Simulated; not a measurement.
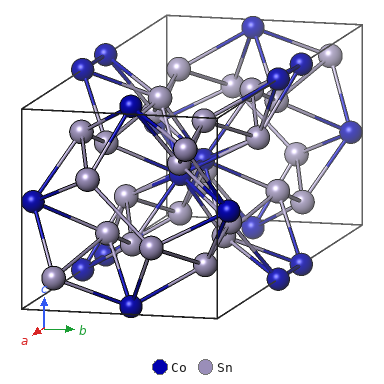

System: CoSn₃, space group Cmce (No. 64). The picture shows the conventional cell.

Starting cell:
```cif
data_structure
_symmetry_space_group_name_H-M 'P 1'
_symmetry_Int_Tables_number 1
_cell_length_a 9.1013
_cell_length_b 9.1013
_cell_length_c 6.3168
_cell_angle_alpha 90.000
_cell_angle_beta 90.000
_cell_angle_gamma 40.487
_cell_volume 339.73
loop_
_atom_site_label
_atom_site_type_symbol
_atom_site_fract_x
_atom_site_fract_y
_atom_site_fract_z
_atom_site_occupancy
Co1 Co 0.42062 0.42062 0.00000 1
Co2 Co 0.92062 0.92062 0.50000 1
Co3 Co 0.57938 0.57938 0.00000 1
Co4 Co 0.07938 0.07938 0.50000 1
Sn1 Sn 0.83668 0.16332 0.16305 1
Sn2 Sn 0.33668 0.66332 0.33695 1
Sn3 Sn 0.66332 0.33668 0.66305 1
Sn4 Sn 0.16332 0.83668 0.83695 1
Sn5 Sn 0.01881 0.65146 0.18311 1
Sn6 Sn 0.51881 0.15146 0.31689 1
Sn7 Sn 0.15146 0.51881 0.68311 1
Sn8 Sn 0.65146 0.01881 0.81689 1
Sn9 Sn 0.34854 0.98119 0.18311 1
Sn10 Sn 0.84854 0.48119 0.31689 1
Sn11 Sn 0.48119 0.84854 0.68311 1
Sn12 Sn 0.98119 0.34854 0.81689 1
```

Method: third-order Birch-Murnaghan fit to density functional energies at scaled volumes of the given relaxed cell, shape and atoms relaxed at each volume (as far as symmetry leaves them free); energies count from the fitted minimum; plane waves with PAW datasets, Γ-centred k mesh. Level: PBE, no spin polarisation.

wave cutoff 420 eV; k mesh 6×6×6; occupations Gaussian; smearing width 0.1 eV.

What does the calculation give for the energy above the minimum against volume? The volume takes the values 18.685, 19.322, 19.959, 20.596, 21.233, 21.870, 22.507, 23.357 Å³/atom.

A third-order Birch–Murnaghan fit gives V0 = 21.23 Å³/atom, B0 = 69.5 GPa. The energy above the minimum is 91.6 meV/atom at volume 18.685 Å³/atom and 35.9 meV/atom at 23.357 Å³/atom; the lowest computed point is at volume 21.233 Å³/atom (−0.1 meV/atom), in a single well. The solid is metallic at every point.

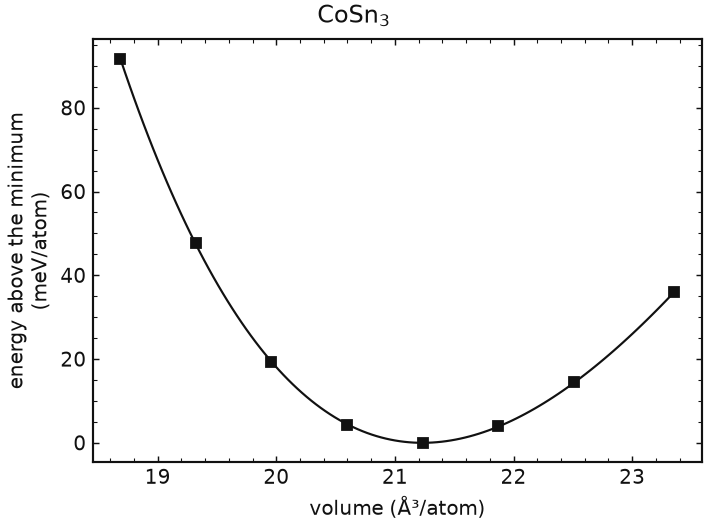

Caveats: no spin polarisation, a magnetic state may lie lower.

Wall times with 16 atoms in the input, where recorded: PBE fixed-volume relaxation (7 runs), 3 to 6 min each; PBE cell relaxation, 5.5 min. They ran on 4 threads of Intel Xeon at 2.7 GHz. Launch command: `dft run input.yaml --threads 4 --pin off --max-ram 10240MiB --backend cpu --events-out ev --progress --plain --runs-dir out`. The times give a sense of scale, and aren't a controlled comparison. The hosts were shared, so the times are rough. The program was a development build.
